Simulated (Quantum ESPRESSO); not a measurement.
**LaZn: 7 runs along one coordinate**

System: LaZn (Pm-3m, 2 atoms in the cell).
Method: Kohn-Sham DFT of a periodic cell, PBE, SSSP 1.3 efficiency PBE, no spin polarisation (Quantum ESPRESSO 7.5).

The 7 runs differ only in the geometry, by an even scaling of the cell at fixed fractional positions. The structure derives from an entry of the Crystallography Open Database.

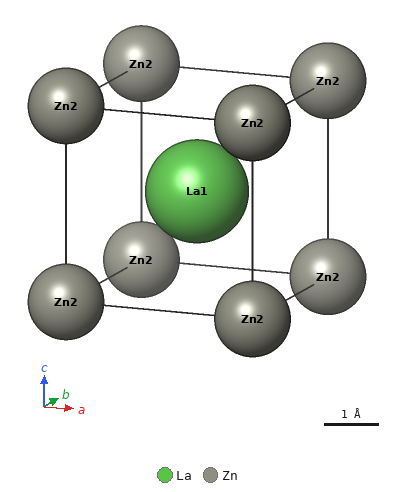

Figure 1. The structure of run 4 (spheres-only view of the cell of the calculation, seen slightly off an axis; atoms are numbered from 1 in the order of the input).

## The input of run 4
```
&CONTROL
  calculation = 'scf'
  prefix = 'pwscf'
  outdir = './tmp'
  pseudo_dir = './pseudo'
  tprnfor = .true.
  tstress = .true.
  disk_io = 'low'
/
&SYSTEM
  ibrav = 0
  nat = 2
  ntyp = 2
  ecutwfc = 55
  ecutrho = 440
  nbnd = 23
  occupations = 'smearing'
  smearing = 'fd'
  degauss = 0.00367493
/
&ELECTRONS
  conv_thr = 4d-10
  electron_maxstep = 120
  mixing_beta = 0.5
/
ATOMIC_SPECIES
La   138.9055 La.paw.z_11.atompaw.wentzcovitch.v1.2.upf
Zn    65.3800 Zn_pbe_v1.uspp.F.UPF
CELL_PARAMETERS angstrom
   3.7500000000    0.0000000000    0.0000000000
   0.0000000000    3.7500000000    0.0000000000
   0.0000000000    0.0000000000    3.7500000000
ATOMIC_POSITIONS crystal
La     0.5000000000    0.5000000000    0.5000000000
Zn     0.0000000000    0.0000000000    0.0000000000
K_POINTS automatic
7 7 7 0 0 0
```

## File pp_density.in of run 4
```
&INPUTPP
  prefix = 'pwscf'
  outdir = './tmp'
  filplot = 'density.dat'
  plot_num = 0
/
&PLOT
  nfile = 1
  filepp(1) = 'density.dat'
  iflag = 3
  output_format = 6
  fileout = 'density.cube'
/
```

## File pp_potential.in of run 4
```
&INPUTPP
  prefix = 'pwscf'
  outdir = './tmp'
  filplot = 'potential.dat'
  plot_num = 11
/
&PLOT
  nfile = 1
  filepp(1) = 'potential.dat'
  iflag = 3
  output_format = 6
  fileout = 'potential.cube'
/
```

Command:
```bash
OMP_NUM_THREADS=1 pw.x -in pw.in > pw.out
OMP_NUM_THREADS=1 pp.x -in pp_density.in > pp_density.out
OMP_NUM_THREADS=1 pp.x -in pp_potential.in > pp_potential.out
```

Run 5 has the same physical settings and fractional positions; its lattice vectors (Å) are:
```
   3.774835    0.000000    0.000000
   0.000000    3.774835    0.000000
   0.000000    0.000000    3.774835
```

## Results, with one run withheld

| run | volume per atom (Å³) | free energy per atom, from the lowest run given (meV) | pressure (GPa) |
| --- | --- | --- | --- |
| 1 | 24.785 | 24.63 | 4.28 |
| 2 | 25.313 | 12.49 | 3.00 |
| 3 | 25.840 | 4.40 | 1.80 |
| 4 | 26.367 | 0.00 | 0.75 |
| 5 | 26.895 | ? | ? |
| 6 | 27.422 | 0.87 | −1.07 |
| 7 | 27.949 | 5.54 | −1.90 |

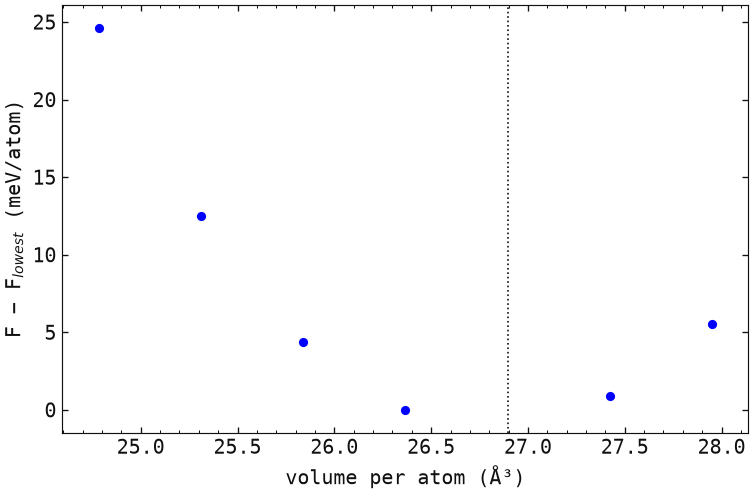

Figure 2. Free energy per atom of the runs given; the dotted line marks run 5.

What should run 5 give?

A cubic polynomial in V^(−2/3) (the Birch–Murnaghan form), fitted to the 6 runs given, misses them by at most 0.01 meV per atom. With x = V^(−2/3) − 0.11325 Å⁻², it reads F = 0.75522 + 2312.3 x + 7.1445e+05 x² − 1.0662e+05 x³ (meV per atom). At run 5 it gives −1.08 meV per atom, and the run itself gives −1.07. The slope of the fit gives a pressure −dF/dV of −0.15 GPa there, and the run prints −0.24 GPa. The two needn't agree exactly: the fit is approximate, and the printed stress carries an error of its own. The fit has its minimum at 26.811 Å³ per atom, where V d²F/dV² gives 47.3 GPa: the bulk modulus at this level, since symmetry fixes the shape and the positions.

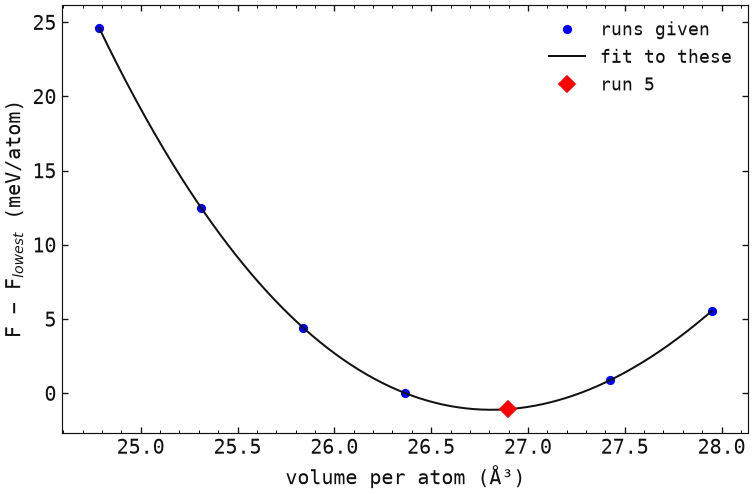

Figure 3. The fit and the withheld run.

## Some lines of the output (run 5)
```
[...]
     total energy              =    -919.82154246 Ry
     total energy              =    -919.82971868 Ry
     total energy              =    -919.83116483 Ry
     total energy              =    -919.83116685 Ry
     total energy              =    -919.83122523 Ry
     total energy              =    -919.83122810 Ry
     total energy              =    -919.83122861 Ry
     total energy              =    -919.83122863 Ry
     total energy              =    -919.83122865 Ry
     the Fermi energy is    11.2640 ev
!    total energy              =    -919.83122865 Ry
     The total energy is F=E-TS. E is the sum of the following terms:
     Computing stress (Cartesian axis) and pressure
          total   stress  (Ry/bohr**3)                   (kbar)     P=       -2.36
```

Notes on the run: negative rho.

Time and hardware: 7 timed runs behind this (PBE single point; inputs of 2 atoms) took 42 to 54 s of wall time each (median 49 s), on one thread of Arm Neoverse V2. The hosts were shared with other jobs, which can slow a run.
